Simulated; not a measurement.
```yaml
crystal:
  lattice:
    - [0.00000, 0.00000, -4.60137]
    - [2.85658, 0.00000, 0.00000]
    - [0.00000, -4.94774, 0.00000]
  atoms:
    - { symbol: Mn, position: [0.50000, 0.00000, 0.00000] }
    - { symbol: O, position: [0.70629, 0.50000, 0.83333] }
    - { symbol: O, position: [0.29371, 0.00000, 0.66667] }
    - { symbol: Mn, position: [0.50000, 0.50000, 0.50000] }
    - { symbol: O, position: [0.70629, 0.00000, 0.33333] }
    - { symbol: O, position: [0.29371, 0.50000, 0.16667] }
```

Space group P-3m1 (the run itself found P2/m); a cell that goes back to a database of computed crystals (as listed there, or changed since), not necessarily the ambient phase; not relaxed (largest force 0.5 eV/Å); computed pressure about 9 GPa in this cell; the SCF solution may not be the lowest one; Hubbard U of 3.9 eV on Mn d only; the program warned that another magnetic order may lie lower; spin-polarised.

Theory: DFT PBE+U, scalar-relativistic, plane waves, PAW.

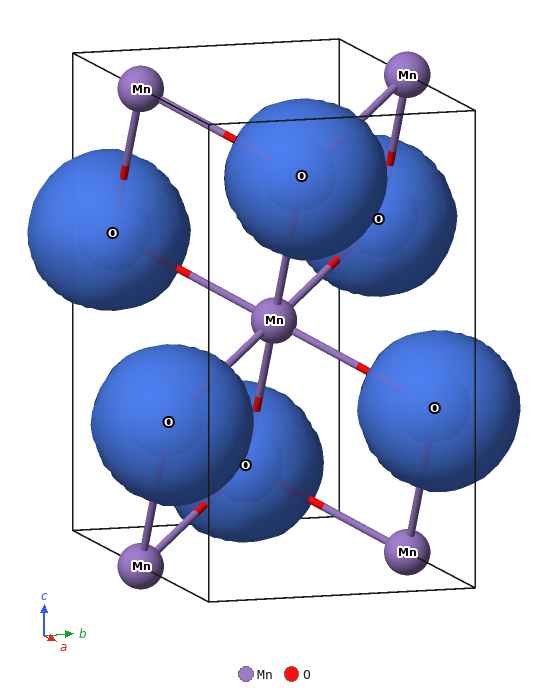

MnO2. Isosurface of the ELF at 0.7 (blue), seen slightly off an axis. Core shells and regions of very low density are left out. Sticks mark near contacts.

Q: What do the ELF domains correspond to?

A: The ELF exceeds this value in four regions wrapped around O (the valence shell of each), counted in one cell of 6 atoms. Regions shared between cells count once.

Values along some short contacts:
Mn–O (1.90 Å): the ELF peaks at about 0.85 in the valence shell of O, 0.6 Å from its nucleus, and is about 0.25 at the midpoint: no localised pair shows between them.

Q: Which magnetic arrangement did the calculation end in?

A: Antiferromagnetic in this solution, which needn't be the ground state, with some nearest magnetic neighbours parallel and some opposed; site moments Mn: +2.7 μB and −2.7 μB in one cell of 6 atoms.

Time and hardware: the PBE+U single point behind this (6 atoms in its input) took 53 s (wall time) on one thread of Arm Neoverse V1, with a peak memory of 0.85 GiB. Command: `dft run input.yaml --threads 1 --pin off --max-ram 2560MiB --backend cpu --events-out ev --progress --plain --runs-dir out`. The host was shared, so the time is rough. The program was a development build.
